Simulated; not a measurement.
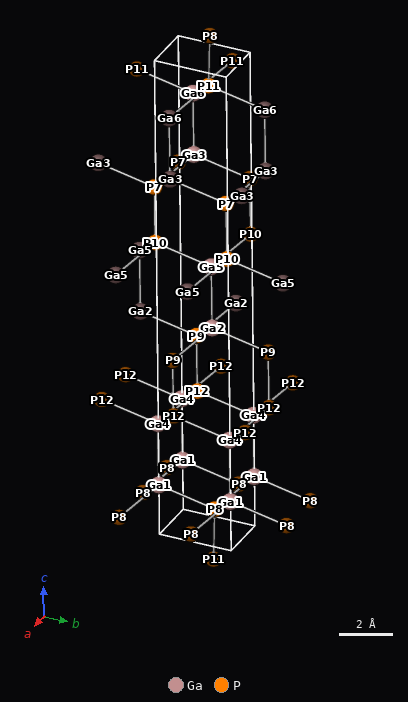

*The structure as given in the input (ball-and-stick view of the cell of the calculation, set on other vectors, seen slightly off an axis; neighbours outside the cell are drawn fainter; atoms are numbered from 1 in the order of the input). An atom can appear more than once, as a periodic image.*

Near neighbours in the periodic cell (some may lie outside the picture): Ga has 1 Ga at 2.42 Å and 3 P at 2.35 Å; P has 3 Ga at 2.35 Å and 1 P at 2.19 to 2.35 Å.

**Single-point calculation, with input and output: GaP**

The run: single-point calculation of GaP (12 atoms in the cell). Method and program: DFT LDA, scalar-relativistic, plane waves, PAW, PAW set soft_1, no spin polarisation.

The structure derives from a Materials Project entry. Figures and captions count atoms from 1; the log counts them from 0 in places.

Input
```yaml
crystal:
  lattice:
    - [-1.8972662909, -3.2861616113, 0.0]
    - [1.8972662909, -3.2861616113, 0.0]
    - [1.1067386697, -3.5600084123, 18.9014731021]
  atoms:
    - { symbol: Ga, position: [0.9743428901, 0.9144763004, 0.1026284396] }
    - { symbol: Ga, position: [0.2243428901, -0.0299681441, 0.4359617729] }
    - { symbol: Ga, position: [0.4743428901, 0.0255874115, 0.7692951062] }
    - { symbol: Ga, position: [0.9423321099, 0.8077736996, 0.2306715604] }
    - { symbol: Ga, position: [0.1923321099, -0.1366707448, 0.5640048938] }
    - { symbol: Ga, position: [0.4423321099, -0.0811151893, 0.8973382271] }
    - { symbol: P, position: [0.8188287261, 0.3960957537, 0.7246850955] }
    - { symbol: P, position: [0.3188287261, 0.2849846426, 0.0580184288] }
    - { symbol: P, position: [0.5688287261, 0.3405401982, 0.3913517622] }
    - { symbol: P, position: [0.8478462739, 0.4928209129, 0.6086149045] }
    - { symbol: P, position: [0.0978462739, -0.4516235315, 0.9419482378] }
    - { symbol: P, position: [0.5978462739, 0.4372653574, 0.2752815712] }
basis:
  ecutwfc: 420
kpoints:
  mp_grid: { grid: [8, 8, 2] }
hamiltonian:
  xc: lda
  pseudopotentials: { kind: paw, paw: { folder: soft_1 } }
scf:
  occupations: { method: gaussian, width: 0.05 }
output:
  forces: true
  stress: true
  eigenvalues: true
  write_density: true
  write_potential: true
  elf: true
  volumetric_format: npy
```

Run on 2 threads of Intel Xeon (Granite Rapids), 32 GiB of memory available, shared host.

Launched with:
```bash
dft run input.yaml --threads 2 --pin off --max-ram 4096MiB --backend cpu --events-out ev --progress --plain --runs-dir out
```

Log
```
Warning: [file] the record states the generating functional pbe (its physics header spells it `PBE`), which answers neither for hamiltonian.xc's functional nor for the lda family's — results may be inconsistent (PPs are generated against a specific XC)
Warning: [file] the record states the generating functional pbe (its physics header spells it `PBE`), which answers neither for hamiltonian.xc's functional nor for the lda family's — results may be inconsistent (PPs are generated against a specific XC)
Engine: dft, x86_64-unknown-linux-gnu
Pseudopotentials: kind: paw
Pseudopotential: Ga, paw, valence charge 13, recommended cutoff 420 eV (normal), [file]
Pseudopotential: P, paw, valence charge 5, recommended cutoff 420 eV (normal), [file]
Functional definition: SPW92
  exchange = slater_x
  correlation = pw_c
Crystal: 12 atoms, lattice volume = 235.691 Å³
Basis set: ecut = 420 eV, 4613 PW (Γ)
Bands: 66, of which v1, the nominal top of the filled ones, is band 54 counted from 1 (53 counted from 0)
Symmetry: 2 space group operations
Space group: P-1 (ITA 2), of the structure as read, at distance tolerance 6.2e-5 Å
k-points: 68 of 128
Non-local potential: Ga, projectors of the file, l = 0: 2, l = 1: 2, l = 2: 3, l = 3: 1
Non-local potential: P, projectors of the file, l = 0: 2, l = 1: 2, l = 2: 1
PAW form: soft (Blöchl's): semilocal exchange-correlation on the pseudo side does not see the compensation charge
PAW frozen core: Ga, regenerated for the run's functional, and the local potential with it (the file was generated under x = pbe(κ = 0.804, μ = 0.2195149727645171), c = pbe(β = 0.06672455060314922))
PAW frozen core: P, regenerated for the run's functional, and the local potential with it (the file was generated under x = pbe(κ = 0.804, μ = 0.2195149727645171), c = pbe(β = 0.06672455060314922))
PAW one-centre angular grid: Ga, 590 points (default); XC on 64 Gauss nodes
PAW one-centre angular grid: P, 110 points (default); XC on 64 Gauss nodes
Initial density: superposition of atomic densities (chi_scale 0.1, normalization cell, long waves kept (reshape's long-wave potential 0.09 eV rms))
Initial wavefunctions: pseudopotential atomic-orbital guess
Functional: x = slater, c = lda
SCF iter   1: F=—  HF=-26601.975668 eV  |F-HF|=—  |Δ(HF+E_count)|=         —  Δρ=4.41e-2  dr2=4.59e0  ethr=3.10e-3  ⟨swp⟩=8.4  Hψ=19416  notcnv=0  defer=19
preconditioner: auto → Resta (q_TF=auto, 2.396 Å⁻¹)  ε∞=4.3  [insulator: Δε(μ)=0.226 eV  Ē_g=13.857 eV  σ=0.050 eV  W_gap=1.00  n_scr=68 (ndim 8)  ℏωp=25.1 eV  f_vac=0.000  D(μ)=0.00/eV (n_scr^D=0)  ε∞_Penn≈4.3]
SCF iter   2: F=—  HF=-26601.081526 eV  |F-HF|=—  |Δ(HF+E_count)|=   8.94e-1  Δρ=2.48e-2  dr2=1.34e0  ethr=3.10e-3  ⟨swp⟩=2.5  Hψ=5758  notcnv=0  defer=342
SCF iter   3: F=—  HF=-26600.714198 eV  |F-HF|=—  |Δ(HF+E_count)|=   3.67e-1  Δρ=3.07e-3  dr2=3.27e-2  ethr=1.24e-3  ⟨swp⟩=3.0  Hψ=6074  notcnv=0  defer=342
SCF iter   4: F=—  HF=-26600.714050 eV  |F-HF|=—  |Δ(HF+E_count)|=   1.48e-4  Δρ=2.24e-3  dr2=1.16e-2  ethr=3.03e-5  ⟨swp⟩=2.1  Hψ=8297  notcnv=0  defer=342
SCF iter   5: F=—  HF=-26600.704170 eV  |F-HF|=—  |Δ(HF+E_count)|=   9.88e-3  Δρ=8.01e-4  dr2=1.38e-3  ethr=1.08e-5  ⟨swp⟩=2.0  Hψ=8278  notcnv=0  defer=342
SCF iter   6: F=—  HF=-26600.704417 eV  |F-HF|=—  |Δ(HF+E_count)|=   2.47e-4  Δρ=1.95e-4  dr2=2.48e-4  ethr=1.28e-6  ⟨swp⟩=3.0  Hψ=9220  notcnv=0  defer=342
SCF iter   7: F=—  HF=-26600.704366 eV  |F-HF|=—  |Δ(HF+E_count)|=   5.02e-5  Δρ=3.86e-5  dr2=3.96e-6  ethr=2.30e-7  ⟨swp⟩=2.7  Hψ=7230  notcnv=0  defer=342
SCF iter   8: F=—  HF=-26600.704423 eV  |F-HF|=—  |Δ(HF+E_count)|=   5.68e-5  Δρ=1.49e-5  dr2=4.86e-7  ethr=3.66e-9  ⟨swp⟩=2.4  Hψ=8313  notcnv=0  defer=342
SCF iter   9: F=-26600.704423 eV  HF=-26600.704423 eV  |F-HF|=1.07e-7  |Δ(HF+E_count)|=   2.11e-7  Δρ=4.46e-6  dr2=9.20e-8  ethr=9.26e-11  ⟨swp⟩=20.3  Hψ=37275  notcnv=0
SCF 1 converged in 9 iterations: F = -26600.704423 eV  dr2 = 9.20e-8
  greatest PAW one-centre occupation: 0.994 electrons in one spin orbital (limit 2), on the Ga atom at site 5 (counted from 0), in its partial waves of l = 2
SCF converged after 9 iterations
Free energy (F): -26600.704423 eV
Harris-Foulkes:  -26600.704423 eV  (|F-HF|=1.07e-7)
Internal energy: -26600.704092 eV  (E = F + TS)
E sigma→0 (E₀):  -26600.704258 eV
Entropy (-TS):   -0.000331 eV (-0.028 meV/atom)
Fermi energy:    7.541790 eV
--- Per-component energies (eV) ---
  E_band       = -343.687621
  E_kinetic    = 1092.621711
  E_local      = -10192.271219  (includes V_loc(G=0)·N_el)
  E_nonlocal   = -349.699549
  E_hartree    = 6158.487346
  E_xc         = -816.179078
  E_vxc        = -711.981869  (∫ρ·V_xc dr)
  E_paw        = -14662.440162  (= ΣΔE_a)
  E_vpaw       = -2499.329444  (= ΣTr[D̂ρ^β])
  E_aug_tail   = -0.001267  (compensation charges beyond the density's cutoff)
  E_ewald      = -7842.296872
  E_core_change = 11.074998  (= ΣΔE_core)
  E_smearing   = -0.000331  (= −TS)
  E_closure    = -0.000000  (closes the sum)
  Σ components = -26600.704423   (vs F -26600.704423, Δ=0.00e0)
--- Forces (eV/Å), atoms counted from 1 ---
  atom   1  Ga    -0.25873735    -0.16249130    -0.02026870
  atom   2  Ga    -0.00945288    -0.00417300    -0.00883947
  atom   3  Ga    -0.14323622    -0.05254331    -0.05359846
  atom   4  Ga     0.14323622     0.05254331     0.05359846
  atom   5  Ga     0.00945288     0.00417300     0.00883947
  atom   6  Ga     0.25873735     0.16249130     0.02026870
  atom   7  P      0.01870447     0.00808358     0.01209996
  atom   8  P      1.09498612     0.42915800    -0.72626809
  atom   9  P      0.02471998     0.00835553     0.02140015
  atom  10  P     -0.02471998    -0.00835553    -0.02140015
  atom  11  P     -1.09498612    -0.42915800     0.72626809
  atom  12  P     -0.01870447    -0.00808358    -0.01209996
  max |Σ_I F_I| component: 1.60e-16 eV/Å
--- Stress (GPa, compression-positive) ---
       -0.444686      -0.161313       1.967639
       -0.161313       0.088931       0.562198
        1.967639       0.562198      -0.798631
  P = ⅓ Tr σ = -0.3848 GPa (-3.848 kbar)
--- Band table (eV; the first three rows and the last of 68) ---
  k-point 0: bands = ["-7.5113", "-7.4944", "-7.4938", "-7.3530", "-7.3522", "-7.3413", "-7.3398", "-7.3369", "-7.3357", "-7.3346", "-7.3330", "-7.3178", "-7.3176", "-7.3063", "-7.3029", "-7.2732", "-7.2729", "-7.2525", "-7.2518", "-7.2507", "-7.2503", "-7.1403", "-7.1263", "-7.1259", "-7.1213", "-7.1159", "-7.1093", "-7.1041", "-7.1011", "-7.0994", "-6.0084", "-5.8455", "-5.5678", "-3.9051", "-3.8987", "-3.2525", "0.0476", "1.3542", "1.6496", "4.5179", "4.7176", "5.6943", "5.6971", "5.7484", "5.7560", "6.0092", "6.3709", "6.5993", "7.2863", "7.2958", "7.3132", "7.4243", "7.5057", "7.5751", "8.6708", "8.6871", "9.0456", "9.0563", "10.0304", "10.0339", "10.2533", "10.8578", "11.0433", "11.1980", "11.2287", "11.3726"]
  k-point 1: bands = ["-7.5113", "-7.4945", "-7.4938", "-7.3530", "-7.3522", "-7.3409", "-7.3403", "-7.3370", "-7.3356", "-7.3341", "-7.3333", "-7.3177", "-7.3176", "-7.3064", "-7.3029", "-7.2732", "-7.2729", "-7.2525", "-7.2519", "-7.2507", "-7.2503", "-7.1407", "-7.1262", "-7.1259", "-7.1189", "-7.1174", "-7.1089", "-7.1049", "-7.1011", "-7.0994", "-5.9905", "-5.8811", "-5.5429", "-4.1074", "-3.4857", "-3.4829", "0.3612", "0.6020", "2.4153", "3.5463", "5.6940", "5.7014", "5.7472", "5.7491", "5.9216", "6.0327", "6.1050", "6.5492", "6.9990", "7.2381", "7.3052", "7.4339", "7.4425", "7.4483", "8.6629", "8.6873", "8.9931", "9.7117", "10.0007", "10.1036", "10.3224", "10.6092", "11.0145", "11.1868", "11.2094", "11.2445"]
  k-point 2: bands = ["-7.5067", "-7.4902", "-7.4893", "-7.3731", "-7.3622", "-7.3519", "-7.3505", "-7.3451", "-7.3399", "-7.3387", "-7.3278", "-7.3260", "-7.3179", "-7.3068", "-7.3041", "-7.2769", "-7.2677", "-7.2560", "-7.2556", "-7.2459", "-7.2456", "-7.1469", "-7.1270", "-7.1267", "-7.1197", "-7.1103", "-7.1082", "-7.1047", "-7.0826", "-7.0813", "-5.8341", "-5.6851", "-5.3884", "-3.7950", "-3.6366", "-3.0985", "0.1632", "1.2434", "1.8527", "4.0381", "4.5814", "4.6256", "4.9007", "4.9718", "5.4072", "5.4976", "5.8441", "6.1150", "6.2381", "6.4327", "6.7200", "6.9883", "7.1755", "7.3183", "9.3855", "9.5511", "9.5983", "9.9607", "10.1397", "10.3852", "10.5950", "10.6942", "11.3660", "11.4077", "11.5197", "11.6027"]
  k-point 67: bands = ["-7.4891", "-7.4847", "-7.4687", "-7.4602", "-7.4522", "-7.4148", "-7.4076", "-7.3863", "-7.3699", "-7.3507", "-7.3340", "-7.3316", "-7.3002", "-7.2810", "-7.2805", "-7.2784", "-7.2596", "-7.2596", "-7.2306", "-7.2080", "-7.2080", "-7.1684", "-7.1480", "-7.1390", "-7.1316", "-7.1120", "-7.1118", "-7.0319", "-7.0123", "-7.0099", "-4.4352", "-4.4081", "-3.9142", "-1.8886", "-1.8068", "-1.7620", "-0.0802", "0.0065", "0.1492", "0.4169", "1.3486", "1.3583", "2.9091", "3.1182", "3.7541", "4.2731", "4.4368", "4.7490", "5.0427", "5.1006", "5.5983", "5.7616", "6.1035", "6.8782", "8.0376", "8.7691", "8.8137", "8.9853", "9.1412", "9.6733", "10.1034", "10.2276", "10.3855", "11.2708", "11.5433", "11.9163"]
```

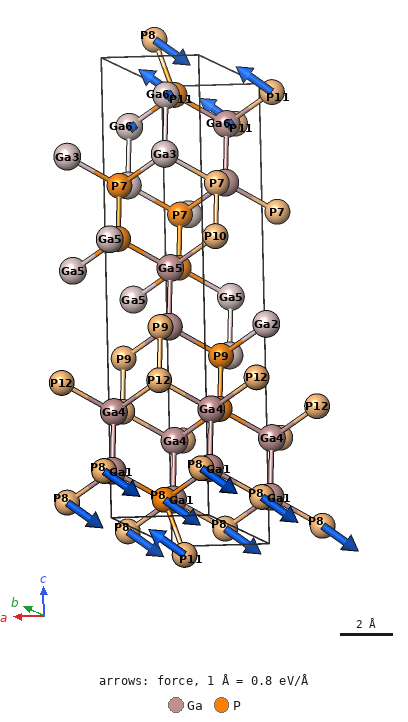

*Forces on the atoms as blue arrows (ball-and-stick view of the cell of the calculation, set on other vectors, seen at an oblique angle; neighbours outside the cell are drawn fainter; atoms are numbered from 1 in the order of the input); the smallest are left out.*

The largest act on P8, P11 (1.38 eV/Å). The geometry is not a stationary point of this energy.

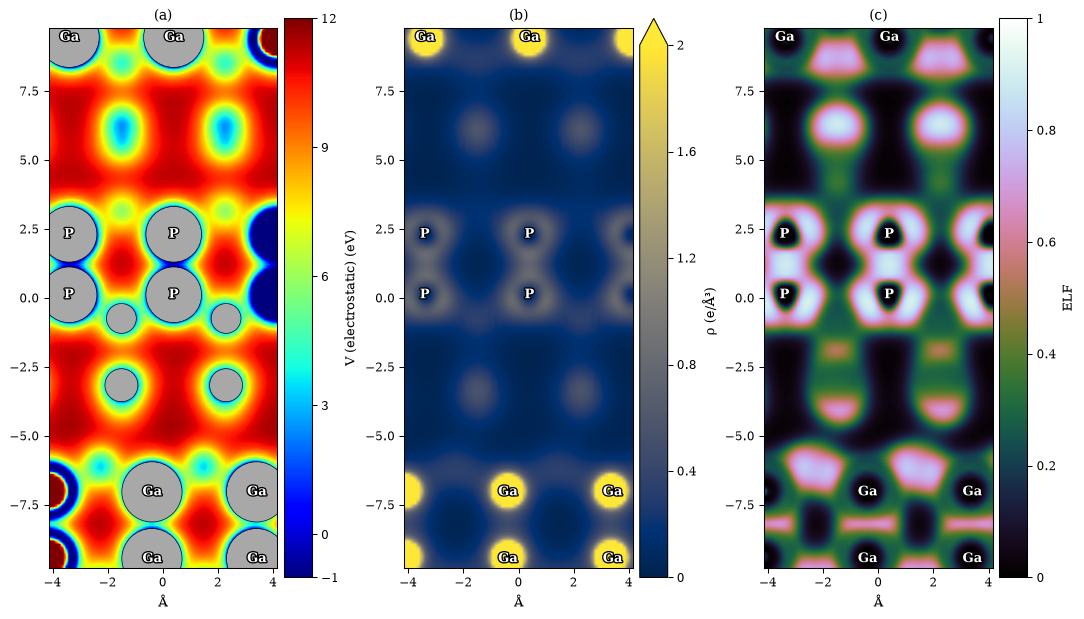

*(a) electrostatic potential (local pseudopotential plus Hartree) felt by an electron; (b) valence pseudo-density; (c) ELF on the (010) plane of the conventional cell. Grey discs, where drawn, cover atomic cores.*

The section cuts through Ga and P sites. P–P (2.19 Å): ρ is about 0.77 e/Å³ halfway, a local maximum along the line; the ELF peaks at about 0.90 between the atoms, which marks a covalent bond. Ga–Ga (2.42 Å): ρ at the midpoint is about 0.44 e/Å³; the ELF peaks at about 0.65 between the atoms. Away from the nuclei the density in this plane falls to 0.02 e/Å³ at its lowest. Outside the cores the potential energy rises away from the atoms and is highest about 2.1 Å from the nearest atoms; outside the discs it spans about 12 eV, and its zero is arbitrary. The fields are those of the smooth PAW valence density.

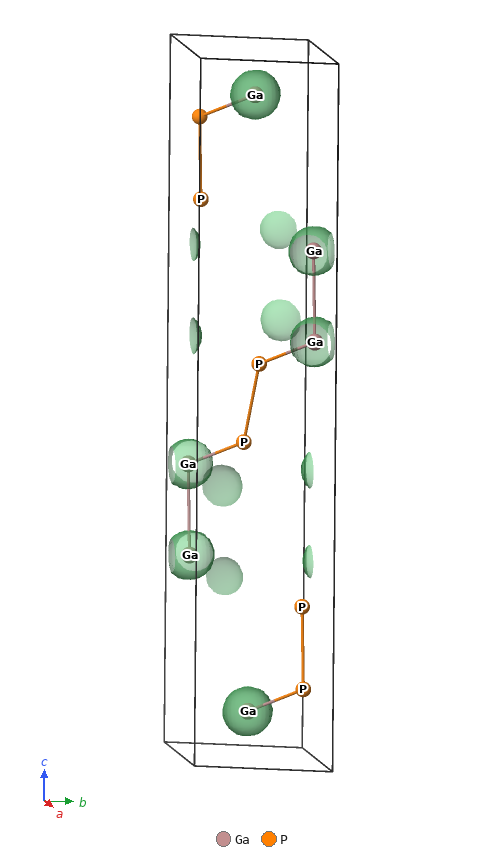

*Isosurface of the valence charge density (pseudo) at 1.5 e/Å³ (green), seen slightly off an axis. Sticks mark near contacts. The outline is the cell set on symmetry axes.*

At this value the density breaks into separate islands; it holds about 50 % of the electrons treated as valence (semicore included). It is pinched off along the P–P (2.19 Å), Ga–P (2.35 Å), Ga–Ga (2.42 Å) and P–P (2.35 Å) contacts. On the grid the lowest density along these lines, outside the cores, is 0.77 e/Å³ (P–P, 2.19 Å), 0.54 e/Å³ (Ga–P, 2.35 Å), 0.44 e/Å³ (Ga–Ga, 2.42 Å) and 0.6 e/Å³ (P–P, 2.35 Å).

Summary

| quantity | value |
| --- | --- |
| outcome | converged |
| space group (tolerance 0.01 Å) | P-1 (2) |
| electrons treated | 108 |
| free energy | −26600.7044 eV |
| Fermi energy | 7.542 eV |
| gap on the k-point mesh | none (metallic) |
| pressure | −0.38 GPa |
| largest force (length of the vector) | 1.382 eV/Å |
| wall time | 20 s (CPU time 40 s) |
| peak memory | 0.99 GiB |

Warnings of the run: the PAW datasets were made with another functional.
